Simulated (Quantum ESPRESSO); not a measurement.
**Band-structure run, with input and output: SnSb (part 1 of 3)**

- system: SnSb (2 atoms in the cell)
- method: Kohn-Sham DFT of a periodic cell, PBE, spin-orbit coupling, PseudoDojo 0.4 FR PBE standard, no spin polarisation (Quantum ESPRESSO 7.5)

The structure derives from an entry of the Crystallography Open Database.

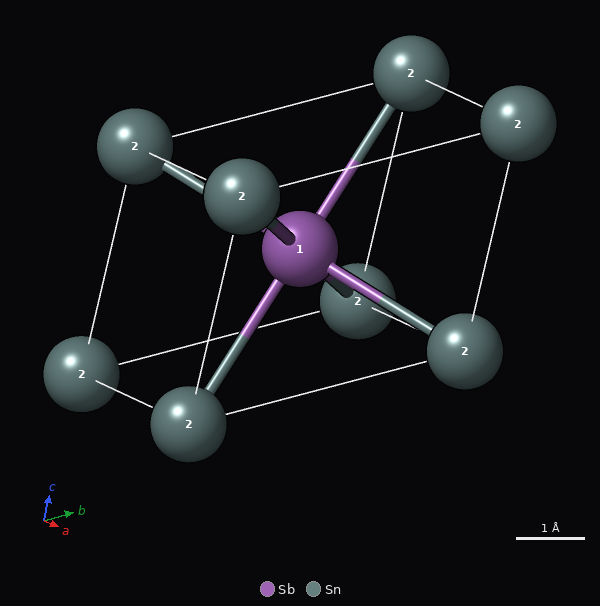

**Figure 1.** The structure (ball-and-stick view of the reduced cell, seen slightly off an axis; atoms are numbered from 1 in the order of the input). An atom can appear more than once, as a periodic image. Near neighbours in the periodic cell (some may lie outside the picture): Sb has 6 Sn at 3.06 Å; Sn has 6 Sb at 3.06 Å.

## Summary

| quantity | value |
| --- | --- |
| outcome | converged |
| space group (tolerance 0.01 Å) | R-3m (166) |
| electrons treated | 29 |
| free energy | −4617.6086 eV |
| Fermi energy | 10.455 eV |
| gap on the k-point mesh | none (metallic) |
| pressure | 1.96 GPa |
| largest force (length of the vector) | under 0.001 eV/Å |
| hardware | 1 thread of AMD EPYC (Zen 3), 24 GiB of memory available, shared host |
| wall time | 11 min |
| peak memory | 0.54 GiB |

## Notes

Further notes kept with the run: eigenvalues not converged.

## Input file
```
&CONTROL
  calculation = 'scf'
  prefix = 'pwscf'
  outdir = './tmp'
  pseudo_dir = './pseudo'
  tprnfor = .true.
  tstress = .true.
  disk_io = 'low'
/
&SYSTEM
  ibrav = 0
  celldm(1) = 8
  nat = 2
  ntyp = 2
  ecutwfc = 80
  nbnd = 44
  occupations = 'smearing'
  smearing = 'fd'
  degauss = 0.00367493
  noncolin = .true.
  lspinorb = .true.
/
&ELECTRONS
  conv_thr = 4d-10
  electron_maxstep = 120
  mixing_beta = 0.5
/
ATOMIC_SPECIES
Sb   121.7600 Sb.upf
Sn   118.7100 Sn.upf
CELL_PARAMETERS alat
  0.5086704976924   0.2936810487782   0.8441754768459
 -0.5086704976924   0.2936810487782   0.8441754768459
  0.0000000000000  -0.5873620975327   0.8441754768459
ATOMIC_POSITIONS crystal
Sb     0.5000000000    0.5000000000    0.5000000000
Sn     0.0000000000    0.0000000000    0.0000000000
K_POINTS automatic
8 8 8 0 0 0
```

## File bands.in
```
&CONTROL
  calculation = 'bands'
  prefix = 'pwscf'
  outdir = './tmp'
  pseudo_dir = './pseudo'
  disk_io = 'low'
  verbosity = 'high'
/
&SYSTEM
  ibrav = 0
  celldm(1) = 8
  nat = 2
  ntyp = 2
  ecutwfc = 80
  nbnd = 44
  occupations = 'smearing'
  smearing = 'fd'
  degauss = 0.00367493
  noncolin = .true.
  lspinorb = .true.
/
&ELECTRONS
  conv_thr = 1d-08
  electron_maxstep = 120
  mixing_beta = 0.5
  diago_full_acc = .true.
  startingwfc = 'random'
/
ATOMIC_SPECIES
Sb   121.7600 Sb.upf
Sn   118.7100 Sn.upf
CELL_PARAMETERS alat
  0.5086704976924   0.2936810487782   0.8441754768459
 -0.5086704976924   0.2936810487782   0.8441754768459
  0.0000000000000  -0.5873620975327   0.8441754768459
ATOMIC_POSITIONS crystal
Sb     0.5000000000    0.5000000000    0.5000000000
Sn     0.0000000000    0.0000000000    0.0000000000
K_POINTS crystal
60
 0.0000000000  0.0000000000  0.0000000000 1
 0.0714285714  0.0000000000  0.0000000000 1
 0.1428571429  0.0000000000  0.0000000000 1
 0.2142857143  0.0000000000  0.0000000000 1
 0.2857142857  0.0000000000  0.0000000000 1
 0.3571428571  0.0000000000  0.0000000000 1
 0.4285714286  0.0000000000  0.0000000000 1
 0.5000000000  0.0000000000  0.0000000000 1
 0.5000000000  0.0412253496 -0.0412253496 1
 0.5000000000  0.0824506992 -0.0824506992 1
 0.5000000000  0.1236760487 -0.1236760487 1
 0.5000000000  0.1649013983 -0.1649013983 1
 0.5000000000  0.2061267479 -0.2061267479 1
 0.5000000000  0.2473520975 -0.2473520975 1
 0.7526479025  0.5000000000  0.2473520975 1
 0.7105399188  0.5000000000  0.2894600812 1
 0.6684319350  0.5000000000  0.3315680650 1
 0.6263239513  0.5000000000  0.3736760487 1
 0.5842159675  0.5000000000  0.4157840325 1
 0.5421079838  0.5000000000  0.4578920162 1
 0.5000000000  0.5000000000  0.5000000000 1
 0.4375000000  0.4375000000  0.4375000000 1
 0.3750000000  0.3750000000  0.3750000000 1
 0.3125000000  0.3125000000  0.3125000000 1
 0.2500000000  0.2500000000  0.2500000000 1
 0.1875000000  0.1875000000  0.1875000000 1
 0.1250000000  0.1250000000  0.1250000000 1
 0.0625000000  0.0625000000  0.0625000000 1
 0.0000000000  0.0000000000  0.0000000000 1
 0.0373676049  0.0000000000 -0.0373676049 1
 0.0747352097  0.0000000000 -0.0747352097 1
 0.1121028146  0.0000000000 -0.1121028146 1
 0.1494704195  0.0000000000 -0.1494704195 1
 0.1868380244  0.0000000000 -0.1868380244 1
 0.2242056292  0.0000000000 -0.2242056292 1
 0.2615732341  0.0000000000 -0.2615732341 1
 0.2989408390  0.0000000000 -0.2989408390 1
 0.3363084439  0.0000000000 -0.3363084439 1
 0.3736760487  0.0000000000 -0.3736760487 1
 0.6263239513  0.3736760487  0.0000000000 1
 0.5842159675  0.4157840325  0.0000000000 1
 0.5421079838  0.4578920162  0.0000000000 1
 0.5000000000  0.5000000000  0.0000000000 1
 0.5421079838  0.5421079838  0.0824506992 1
 0.5842159675  0.5842159675  0.1649013983 1
 0.6263239513  0.6263239513  0.2473520975 1
 0.6082776725  0.6082776725  0.2834446550 1
 0.5902313938  0.5902313938  0.3195372125 1
 0.5721851150  0.5721851150  0.3556297700 1
 0.5541388363  0.5541388363  0.3917223275 1
 0.5360925575  0.5360925575  0.4278148850 1
 0.5180462788  0.5180462788  0.4639074425 1
 0.5000000000  0.5000000000  0.5000000000 1
 0.5000000000  0.0000000000  0.0000000000 1
 0.5421079838  0.0622793415  0.0622793415 1
 0.5842159675  0.1245586829  0.1245586829 1
 0.6263239513  0.1868380244  0.1868380244 1
 0.6684319350  0.2491173658  0.2491173658 1
 0.7105399188  0.3113967073  0.3113967073 1
 0.7526479025  0.3736760487  0.3736760487 1
```

Launched with:
```bash
OMP_NUM_THREADS=1 pw.x -in pw.in > pw.out
OMP_NUM_THREADS=1 pw.x -in bands.in > bands.out
```

## What the program printed
```
This program is part of the open-source Quantum ESPRESSO suite
     for quantum simulation of materials; please cite
         "P. Giannozzi et al., J. Phys.:Condens. Matter 21 395502 (2009);
         "P. Giannozzi et al., J. Phys.:Condens. Matter 29 465901 (2017);
         "P. Giannozzi et al., J. Chem. Phys. 152 154105 (2020);
          URL
     in publications or presentations arising from this work. More details at

     Message from routine setup:
     using ibrav=0 with symmetry is DISCOURAGED, use correct ibrav instead

     G-vector sticks info
     --------------------
     sticks:   dense  smooth     PW     G-vecs:    dense   smooth      PW
     Sum        1491    1491    435                37395    37395    6021

     Using Slab Decomposition

     bravais-lattice index     =            0
     lattice parameter (alat)  =       8.0000  a.u.
     unit-cell volume          =     387.4061 (a.u.)^3
     number of atoms/cell      =            2
     number of atomic types    =            2
     number of electrons       =        29.00
     number of Kohn-Sham states=           44
     kinetic-energy cutoff     =      80.0000  Ry
     charge density cutoff     =     320.0000  Ry
     scf convergence threshold =      4.0E-10
     mixing beta               =       0.5000
     number of iterations used =            8  plain     mixing
     Exchange-correlation= PBE
                           (   1   4   3   4   0   0   0)
     Non magnetic calculation with spin-orbit

     celldm(1)=   8.000000  celldm(2)=   0.000000  celldm(3)=   0.000000
     celldm(4)=   0.000000  celldm(5)=   0.000000  celldm(6)=   0.000000

     crystal axes: (cart. coord. in units of alat)
               a(1) = (   0.508670   0.293681   0.844175 )
               a(2) = (  -0.508670   0.293681   0.844175 )
               a(3) = (   0.000000  -0.587362   0.844175 )

     reciprocal axes: (cart. coord. in units 2 pi/alat)
               b(1) = (  0.982955  0.567509  0.394863 )
               b(2) = ( -0.982955  0.567509  0.394863 )
               b(3) = ( -0.000000 -1.135018  0.394863 )

     PseudoPot. # 1 for Sb read from file:
     Sb.upf
     Pseudo is Norm-conserving + core correction, Zval = 15.0
     Generated using ONCVPSP code by D. R. Hamann
     Using radial grid of 1468 points, 10 beta functions with:
                l(1) =   0
                l(2) =   0
                l(3) =   1
                l(4) =   1
                l(5) =   1
                l(6) =   1
                l(7) =   2
                l(8) =   2
                l(9) =   2
               l(10) =   2

     PseudoPot. # 2 for Sn read from file:
     Sn.upf
     Pseudo is Norm-conserving + core correction, Zval = 14.0
     Generated using ONCVPSP code by D. R. Hamann
     Using radial grid of 1668 points, 10 beta functions with:
                l(1) =   0
                l(2) =   0
                l(3) =   1
                l(4) =   1
                l(5) =   1
                l(6) =   1
                l(7) =   2
                l(8) =   2
                l(9) =   2
               l(10) =   2

     atomic species   valence    mass     pseudopotential
     Sb               15.00   121.76000     Sb( 1.00)
     Sn               14.00   118.71000     Sn( 1.00)

     12 Sym. Ops., with inversion, found

   Cartesian axes

     site n.     atom                  positions (alat units)
         1        Sb     tau(   1) = (   0.0000000   0.0000000   1.2662632  )
         2        Sn     tau(   2) = (   0.0000000   0.0000000   0.0000000  )

     number of k points=    65  Fermi-Dirac smearing, width (Ry)=  0.0037
                       cart. coord. in units 2pi/alat
        k(    1) = (   0.0000000   0.0000000   0.0000000), wk =   0.0019531
        k(    2) = (  -0.0000000  -0.1418773   0.0493578), wk =   0.0117188
        k(    3) = (  -0.0000000  -0.2837545   0.0987157), wk =   0.0117188
        k(    4) = (  -0.0000000  -0.4256318   0.1480735), wk =   0.0117188
        k(    5) = (   0.0000000   0.5675091  -0.1974313), wk =   0.0058594
        k(    6) = (  -0.1228693  -0.0709386   0.0987157), wk =   0.0117188
        k(    7) = (  -0.1228693  -0.2128159   0.1480735), wk =   0.0234375
        k(    8) = (  -0.1228693  -0.3546932   0.1974313), wk =   0.0234375
        k(    9) = (  -0.1228693   0.6384477  -0.1480735), wk =   0.0234375
        k(   10) = (  -0.1228693   0.4965705  -0.0987157), wk =   0.0234375
        k(   11) = (  -0.1228693   0.3546932  -0.0493578), wk =   0.0234375
        k(   12) = (  -0.1228693   0.2128159  -0.0000000), wk =   0.0117188
        k(   13) = (  -0.2457386  -0.1418773   0.1974313), wk =   0.0117188
        k(   14) = (  -0.2457386  -0.2837545   0.2467891), wk =   0.0234375
        k(   15) = (  -0.2457386   0.7093864  -0.0987157), wk =   0.0234375
        k(   16) = (  -0.2457386   0.5675091  -0.0493578), wk =   0.0234375
        k(   17) = (  -0.2457386   0.4256318  -0.0000000), wk =   0.0117188
        k(   18) = (  -0.3686080  -0.2128159   0.2961470), wk =   0.0117188
        k(   19) = (  -0.3686080   0.7803250  -0.0493578), wk =   0.0234375
        k(   20) = (  -0.3686080   0.6384477  -0.0000000), wk =   0.0117188
        k(   21) = (   0.4914773   0.2837545  -0.3948626), wk =   0.0058594
        k(   22) = (  -0.0000000   0.0000000   0.1480735), wk =   0.0039062
        k(   23) = (  -0.0000000  -0.1418773   0.1974313), wk =   0.0117188
        k(   24) = (  -0.0000000  -0.2837545   0.2467891), wk =   0.0117188
        k(   25) = (   0.0000000   0.7093864  -0.0987157), wk =   0.0117188
        k(   26) = (   0.0000000   0.5675091  -0.0493578), wk =   0.0117188
        k(   27) = (   0.0000000   0.4256318  -0.0000000), wk =   0.0117188
        k(   28) = (   0.0000000   0.2837545   0.0493578), wk =   0.0117188
        k(   29) = (  -0.1228693  -0.0709386   0.2467891), wk =   0.0117188
        k(   30) = (  -0.1228693  -0.2128159   0.2961470), wk =   0.0234375
        k(   31) = (  -0.1228693   0.7803250  -0.0493578), wk =   0.0234375
        k(   32) = (  -0.1228693   0.6384477  -0.0000000), wk =   0.0234375
        k(   33) = (  -0.1228693   0.4965705   0.0493578), wk =   0.0234375
        k(   34) = (  -0.1228693   0.3546932   0.0987157), wk =   0.0234375
        k(   35) = (  -0.2457386  -0.1418773   0.3455048), wk =   0.0117188
        k(   36) = (  -0.2457386   0.8512636  -0.0000000), wk =   0.0234375
        k(   37) = (  -0.2457386   0.7093864   0.0493578), wk =   0.0234375
        k(   38) = (  -0.2457386   0.5675091   0.0987157), wk =   0.0234375
        k(   39) = (  -0.2457386   0.4256318   0.1480735), wk =   0.0234375
        k(   40) = (   0.6143466   0.3546932  -0.3455048), wk =   0.0117188
        k(   41) = (   0.6143466   0.2128159  -0.2961470), wk =   0.0234375
        k(   42) = (   0.6143466   0.0709386  -0.2467891), wk =   0.0234375
        k(   43) = (   0.6143466  -0.0709386  -0.1974313), wk =   0.0117188
        k(   44) = (   0.4914773   0.2837545  -0.2467891), wk =   0.0117188
        k(   45) = (   0.4914773   0.1418773  -0.1974313), wk =   0.0234375
        k(   46) = (   0.3686080   0.2128159  -0.1480735), wk =   0.0117188
        k(   47) = (  -0.0000000   0.0000000   0.2961470), wk =   0.0039062
        k(   48) = (  -0.0000000  -0.1418773   0.3455048), wk =   0.0117188
        k(   49) = (   0.0000000   0.8512636  -0.0000000), wk =   0.0117188
        k(   50) = (   0.0000000   0.7093864   0.0493578), wk =   0.0117188
        k(   51) = (   0.0000000   0.5675091   0.0987157), wk =   0.0117188
        k(   52) = (  -0.1228693  -0.0709386   0.3948626), wk =   0.0117188
        k(   53) = (  -0.1228693   0.9222023   0.0493578), wk =   0.0234375
        k(   54) = (  -0.1228693   0.7803250   0.0987157), wk =   0.0234375
        k(   55) = (  -0.1228693   0.6384477   0.1480735), wk =   0.0234375
        k(   56) = (   0.7372159   0.4256318  -0.2961470), wk =   0.0117188
        k(   57) = (   0.7372159   0.2837545  -0.2467891), wk =   0.0234375
        k(   58) = (   0.7372159   0.1418773  -0.1974313), wk =   0.0117188
        k(   59) = (   0.6143466   0.3546932  -0.1974313), wk =   0.0117188
        k(   60) = (  -0.0000000  -0.0000000   0.4442204), wk =   0.0039062
        k(   61) = (  -0.0000000   0.9931409   0.0987157), wk =   0.0117188
        k(   62) = (  -0.0000000   0.8512636   0.1480735), wk =   0.0117188
        k(   63) = (   0.8600853   0.4965705  -0.2467891), wk =   0.0117188
        k(   64) = (   0.8600853   0.3546932  -0.1974313), wk =   0.0117188
        k(   65) = (   0.0000000   0.0000000  -0.5922939), wk =   0.0019531

     Dense  grid:    37395 G-vectors     FFT dimensions: (  48,  48,  48)

     Initial potential from superposition of free atoms

     starting charge      28.9978, renormalised to      29.0000
     Starting wfcs are   36 randomized atomic wfcs +    8 random wfcs

     Self-consistent Calculation

     iteration #  1     ecut=    80.00 Ry     beta= 0.50
     Davidson diagonalization with overlap
     ethr =  1.00E-02,  avg # of iterations =  4.6

     Threshold (ethr) on eigenvalues was too large:
     Diagonalizing with lowered threshold

     Davidson diagonalization with overlap
     ethr =  2.81E-05,  avg # of iterations =  7.8

     total energy              =    -339.38671058 Ry
     estimated scf accuracy    <       0.00829961 Ry

     iteration #  2     ecut=    80.00 Ry     beta= 0.50
     Davidson diagonalization with overlap
     ethr =  2.86E-05,  avg # of iterations =  1.9

     total energy              =    -339.38783869 Ry
     estimated scf accuracy    <       0.00124156 Ry

     iteration #  3     ecut=    80.00 Ry     beta= 0.50
     Davidson diagonalization with overlap
     ethr =  4.28E-06,  avg # of iterations =  2.6

     total energy              =    -339.38795995 Ry
     estimated scf accuracy    <       0.00023299 Ry

     iteration #  4     ecut=    80.00 Ry     beta= 0.50
     Davidson diagonalization with overlap
     ethr =  8.03E-07,  avg # of iterations =  2.2

     total energy              =    -339.38797086 Ry
     estimated scf accuracy    <       0.00000697 Ry

     iteration #  5     ecut=    80.00 Ry     beta= 0.50
     Davidson diagonalization with overlap
     ethr =  2.40E-08,  avg # of iterations =  4.4

     total energy              =    -339.38797312 Ry
     estimated scf accuracy    <       0.00000008 Ry

     iteration #  6     ecut=    80.00 Ry     beta= 0.50
     Davidson diagonalization with overlap
     ethr =  2.87E-10,  avg # of iterations =  2.7

     total energy              =    -339.38797315 Ry
     estimated scf accuracy    <       0.00000001 Ry

     iteration #  7     ecut=    80.00 Ry     beta= 0.50
     Davidson diagonalization with overlap
     ethr =  5.05E-11,  avg # of iterations =  1.6

     total energy              =    -339.38797315 Ry
     estimated scf accuracy    <          2.4E-09 Ry

     iteration #  8     ecut=    80.00 Ry     beta= 0.50
     Davidson diagonalization with overlap
     ethr =  8.30E-12,  avg # of iterations =  2.0

     End of self-consistent calculation

          k = 0.0000 0.0000 0.0000 (  4681 PWs)   bands (ev):

   -19.0600 -19.0600 -19.0597 -19.0597 -17.8223 -17.8223 -17.8222 -17.8222
   -17.8156 -17.8156 -11.5254 -11.5254 -11.5251 -11.5251 -10.4908 -10.4908
   -10.4901 -10.4901 -10.4847 -10.4847  -1.2365  -1.2365   8.1294   8.1294
     9.1903   9.1903   9.9087   9.9087  10.0298  10.0298  14.5483  14.5483
    15.3611  15.3611  15.4035  15.4035  15.7977  15.7977  15.9937  15.9937
    16.0437  16.0437  17.6942  17.6942

          k =-0.0000-0.1419 0.0494 (  4687 PWs)   bands (ev):
```
